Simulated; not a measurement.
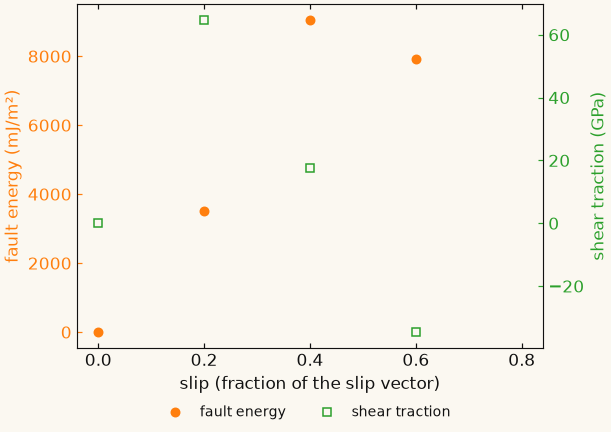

The plot gives the computed fault energy and shear traction against slip for SiO₂, space group P3_121 (No. 152).

The given structure:
```
CELL_PARAMETERS angstrom
-4.92497 0.00000 0.00000
-2.46248 -4.26515 0.00000
0.00000 0.00000 10.83494
ATOMIC_POSITIONS crystal
Si 0.53065 0.00000 0.80377
Si 0.53065 0.00000 0.30377
Si 0.46935 0.53065 0.97043
Si 0.46935 0.53065 0.47043
Si 0.00000 0.46935 0.13710
Si 0.00000 0.46935 0.63710
O 0.85501 0.73160 0.74457
O 0.85501 0.73160 0.24457
O 0.41339 0.85501 0.91123
O 0.41339 0.85501 0.41123
O 0.73160 0.41339 0.07790
O 0.73160 0.41339 0.57790
O 0.14499 0.58661 0.02963
O 0.14499 0.58661 0.52963
O 0.58661 0.26840 0.86297
O 0.58661 0.26840 0.36297
O 0.26840 0.14499 0.69630
O 0.26840 0.14499 0.19630
```

Computed with an electronic-structure code: rigid slide of a crystal across a plane by tilting cell vector c, one fault a cell, unrelaxed, by plane-wave density functional theory with PAW datasets, free energies less that of the undisturbed cell; scalar-relativistic. Level: r2SCAN, no spin polarisation.

```
          setting                                       value
      wave cutoff                                      500 eV
           k mesh                                       5×5×2
      occupations                                    Gaussian
   smearing width                                     0.05 eV
          k shift                      (0, 0, 0) (mesh steps)
            start                                     relaxed
height of the cut               0 (fraction of cell vector c)
      slip vector  (0, 1) (multiples of cell vectors a and b)
```

The point at slip 0.8 is left out of the plot. What does the calculation give there?

```json
{"slip (fraction of the slip vector)": "0.8", "fault energy (mJ/m²)": "3336.3", "shear traction (GPa)": "-53"}
```

Keep in mind: gap closes along the scan on a mesh chosen for the insulator; odd k mesh can miss points on the zone edge.

Run times: 5 of the runs behind this (r2SCAN single point; inputs of 18 atoms) took 17 to 71 s of wall time each (median 56 s), on 2 threads of Arm Neoverse V1. Launch command: `dft run input.yaml --threads 2 --pin off --max-ram 5120MiB --backend cpu --events-out ev --progress --plain --runs-dir out`. The hosts were shared with other jobs. The program was a development build.
